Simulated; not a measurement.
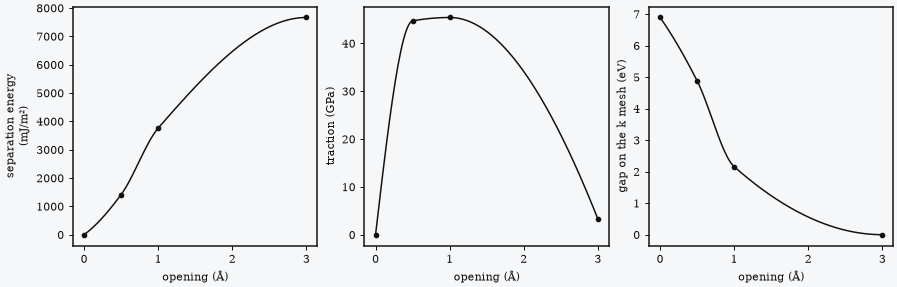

Method: rigid opening of a crystal across a plane by lengthening cell vector c along the normal, one cut a cell, unrelaxed, by plane-wave density functional theory with PAW datasets, free energies less that of the undisturbed cell; scalar-relativistic. Level: r2SCAN, no spin polarisation.

- wave cutoff: 500 eV
- k mesh: 6×6×3
- occupations: Gaussian
- smearing width: 0.05 eV
- k shift: (0, 0, 0) (mesh steps)
- start: relaxed
- height of the cut: 0 (fraction of cell vector c)

The given structure:
```yaml
crystal:
  lattice:
    - [-4.80185, 0.00000, 0.00000]
    - [-2.40092, -4.15852, 0.00000]
    - [-2.40092, -1.38617, 8.93689]
  atoms:
    - { symbol: Al, position: [0.50000, 0.50000, 0.31885] }
    - { symbol: Al, position: [0.00000, 0.00000, 0.81885] }
    - { symbol: Al, position: [0.25000, 0.25000, 0.06885] }
    - { symbol: Al, position: [0.75000, 0.75000, 0.56885] }
    - { symbol: Al, position: [0.15337, 0.15337, 0.35873] }
    - { symbol: Al, position: [0.65337, 0.65337, 0.85873] }
    - { symbol: Al, position: [0.34663, 0.34663, 0.77897] }
    - { symbol: Al, position: [0.84663, 0.84663, 0.27897] }
    - { symbol: O, position: [0.99539, 0.60833, 0.93111] }
    - { symbol: O, position: [0.49539, 0.10833, 0.43111] }
    - { symbol: O, position: [0.89167, 0.21598, 0.20659] }
    - { symbol: O, position: [0.39167, 0.71598, 0.70659] }
    - { symbol: O, position: [0.21598, 0.50461, 0.20659] }
    - { symbol: O, position: [0.71598, 0.00461, 0.70659] }
    - { symbol: O, position: [0.28402, 0.99539, 0.93111] }
    - { symbol: O, position: [0.78402, 0.49539, 0.43111] }
    - { symbol: O, position: [0.60833, 0.28402, 0.93111] }
    - { symbol: O, position: [0.10833, 0.78402, 0.43111] }
    - { symbol: O, position: [0.50461, 0.89167, 0.20659] }
    - { symbol: O, position: [0.00461, 0.39167, 0.70659] }
```

**Figure.** Separation energy, traction and gap on the k mesh against opening for Al₂O₃, space group R-3 (No. 148).

The separation energy rises from 0.0 mJ/m² at opening 0.0 Å to 7665.8 mJ/m² at 3.0 Å. The traction goes from 0.01 GPa at opening 0.0 Å to 3.31 GPa at 3.0 Å, not monotonically, with a high of 45.42 GPa at 1.0 Å. The gap on the k mesh is zero at opening 3.0 Å and open elsewhere, at most 6.893 eV at 0.0 Å.

Caveats: gap closes along the scan on a mesh chosen for the insulator; odd k mesh can miss points on the zone edge.

Time and hardware: 4 of the runs behind this (r2SCAN single point; inputs of 20 atoms) took 40 s to 2.5 min of wall time each, on 2 threads of Intel Xeon Platinum 8375C (Ice Lake). Launch command: `dft run input.yaml --threads 2 --pin off --max-ram 5120MiB --backend cpu --events-out ev --progress --plain --runs-dir out`. The hosts were shared with other jobs. The program was a development build.
